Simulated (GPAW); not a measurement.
System: CoSi (space group P2_13).

How it was computed, with GPAW 26.7.0: PAW DFT in plane waves, on a grid or in atomic orbitals, collinear spins; energies at scaled volumes of the given cell, shape and fractions fixed, counted from the fit's minimum, third-order Birch-Murnaghan fit. All runs: collinear spin.

- k mesh: 4×4×4
- occupations: Fermi–Dirac
- smearing width: 0.05 eV
- wave cutoff: 600 eV

Settings that differ: PBEsol + D4: potentials PAW-data-sets-made-by gpaw-setup-for-the-functional; vdW-DF: potentials GPAW-PAW-data-sets-(gpaw-data-1.2.1); TPSS + D3: potentials GPAW-PAW-data-sets-(gpaw-data-1.2.1).

Predict the energy against volume, with one curve for each functional. The cases: PBEsol + D4; vdW-DF; TPSS + D3.

The fitted equilibrium volumes, smallest first, are TPSS + D3 10.355, PBEsol + D4 10.515, vdW-DF 11.572 Å³/atom. The fitted bulk moduli, smallest first, are vdW-DF 196.3, PBEsol + D4 254.0, TPSS + D3 274.4 GPa.

PBEsol + D4:
```
volume (Å³/atom)  energy (meV/atom)
           10.27               4.70
           10.49               0.08
           10.71               2.69
           10.93              11.82
           11.14              26.91
           11.36              47.10
           11.58              71.98
```

vdW-DF:
```
volume (Å³/atom)  energy (meV/atom)
           10.27                109
           10.49                 73
           10.71                 45
           10.93                 24
           11.14                 10
           11.36                  2
           11.58                  0
```

TPSS + D3:
```
volume (Å³/atom)  energy (meV/atom)
           10.27                  1
           10.49                  1
           10.71                 10
           10.93                 24
           11.14                 45
           11.36                 70
           11.58                101
```

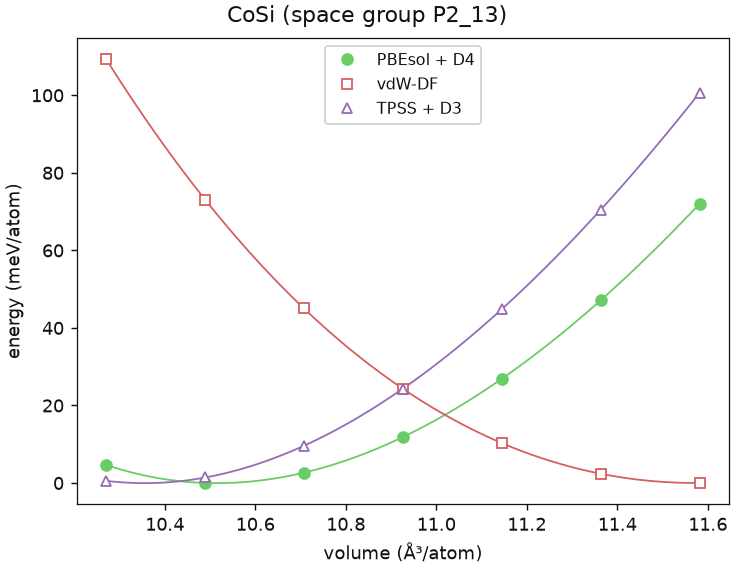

Note: the fit and the printed pressures don't fully agree, or the minimum lies near the end of the range (vdW-DF, TPSS + D3); shape and atomic fractions are frozen while scaling, which makes layered, chain and framework solids too stiff.

Wall times with 8 atoms in the input: vdW-DF equation of state, 9.6 min on one thread of AMD EPYC 7R13 (Zen 3); PBEsol+D4 equation of state, 12 min on one thread of AMD EPYC 7R13 (Zen 3); TPSS+D3 equation of state, 37 min on one thread of Intel Xeon Platinum 8488C (Sapphire Rapids). This isn't a like-for-like benchmark. The hosts were shared with other jobs, which can slow a run.
